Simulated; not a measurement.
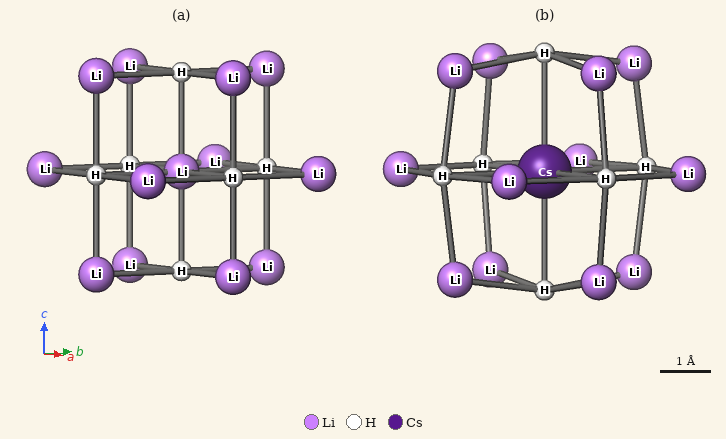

Left: perfect LiH. Right: the same region with one point defect, after relaxing the atoms in a supercell of 32 sites. A ball-and-stick model of the atoms within 3.3 Å of one point, seen from a free direction.

Computed with DFT PBE, scalar-relativistic, plane waves, PAW. Settings: plane-wave cutoff 420 eV; k-point mesh 2 × 2 × 2; occupations gaussian; smearing width 0.01 eV; mesh shifted by (0.5, 0.5, 0.5); collinear spin. The cell is small and the k-mesh coarse, so the numbers are rough. A uniform background neutralises the charged cell. The axes drawn are those of the host's conventional cell.

### Which defect is it?

A lithium atom is replaced by caesium.

The charge state of the cell is −1.

### How does the lattice respond?

In the host the Li atom has 6 H at 2.00 Å; the Cs atom ends with 6 H at 2.40 Å. Of the host's atoms, a hydrogen atom moves furthest from its site, by 0.39 Å.

Wall-clock times with 32 atoms in the input, where recorded: PBE single point, 1.2 s on 4 threads of Intel Xeon Platinum 8488C (Sapphire Rapids); PBE relaxation, 8.2 s on 4 threads of Arm Neoverse V1. This isn't a like-for-like benchmark. The machines were shared, and the program was a development build.
